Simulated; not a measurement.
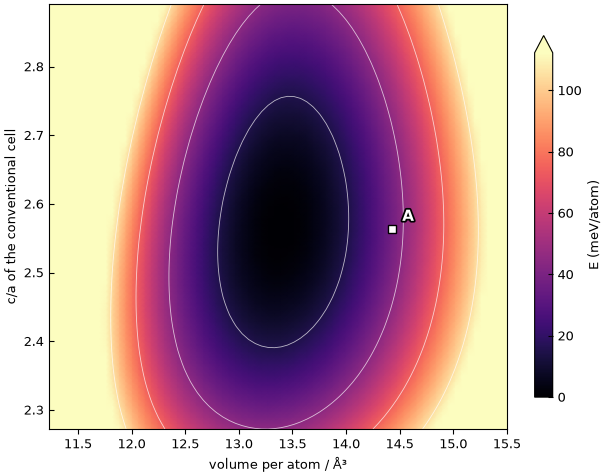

SnO2 (I4_1/amd, No. 141; 6 atoms in the cell). The energy is mapped over volume and the cell's shape. The first coordinate is: volume per atom; the second: c/a of the conventional cell. Relaxed at each point: the atoms inside the fixed cell. The scan uses a 5 × 5 grid. Points are written as (first, second). Energies: meV/atom, counted from the relaxed crystal. The calculation used an electronic-structure code, DFT LDA, scalar-relativistic, plane waves, PAW. Settings: cutoff 520 eV, k-mesh 10×10×10, gaussian smearing 0.05 eV, no spin polarisation.

Drawn: a smooth colour map with a few white contour lines, one colour for all values above the top of the scale, the point A. Between grid points the surface is interpolated.

Q: Is A at rest? If not, where is it pushed?

A: A, at (14.43 Å³, 2.563), is not a stationary point. The computed force is 66 meV/atom for each Å³ towards smaller values of volume per atom and 14 meV/atom for each unit towards larger values of c/a of the conventional cell.

PAW datasets: the set soft_1.

Timing: the run behind this (6 atoms in its input) took 17 min on 2 threads of Arm Neoverse V1. Launch command: `dft run input.yaml --threads 2 --pin off --max-ram 4096MiB --backend cpu --events-out ev --progress --plain --runs-dir out`. The host was shared with other jobs. The program was a development build.
